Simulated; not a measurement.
```xyz
9
Lattice="5.1062 0.0000 0.0000 -2.5531 4.4221 0.0000 0.0000 0.0000 4.7652" Properties=species:S:1:pos:R:3 pbc="T T T"
Ta    1.7024    2.9486    3.5872
Ta   -0.8507    1.4734    3.5872
Ta    1.7014    0.0000    3.5872
Ta    0.8507    1.4734    1.1780
Ta   -1.7024    2.9486    1.1780
Ta    3.4048    0.0000    1.1780
N     2.5531    1.4740    2.3826
N     0.0000    2.9481    2.3826
N     0.0000    0.0000    0.0000
```

Space group P-31m; a structure from a database of computed crystals, not necessarily the ambient phase; changed on purpose from its base cell (strain -0.030 along x and y, -0.030 along z, atoms carried along); computed pressure about 34 GPa in this cell; computed without spin polarisation.

Method: DFT PBEsol, scalar-relativistic, plane waves, PAW.

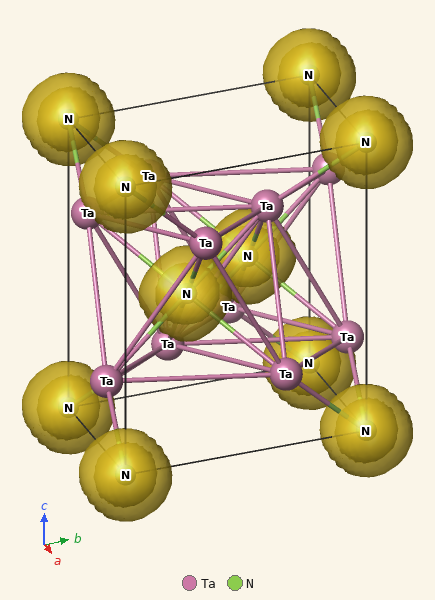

Ta2N. Isosurface of the electron localisation function at 0.75 (yellow), seen slightly off an axis. Core shells and regions of very low density are left out. Sticks mark near contacts.

In a PAW calculation such maps are meaningful between the atoms, not at the nuclei.

Describe the localisation domains.

The surface consists of three regions wrapped around N (the valence shell of each), counted in one cell of 9 atoms. Any copies at cell faces, edges or corners count once.

Values along some short contacts:
Ta–N (2.07 Å): the ELF peaks at about 0.80 in the valence shell of N, 0.6 Å from its nucleus, and drops to about 0.20 between the two atoms: no shared electron pair shows on this line. Ta–Ta (2.91 Å): the ELF is about 0.20 at the midpoint (no localised pair shows between them).

Does the calculation make it a metal, or give it a gap?

It has no gap at the Fermi level in this calculation; for some compounds with open d or f shells that is a failure of the functional, or of the magnetic order tried, and not a property.

The PBEsol single point behind this (9 atoms in its input) took 22 s on 2 threads of AMD EPYC 7R32 (Zen 2), with a peak memory of 0.8 GiB. Command: `dft run input.yaml --threads 2 --pin off --max-ram 5120MiB --backend cpu --events-out ev --progress --plain --runs-dir out`. The host was shared with other jobs. The program was a development build.
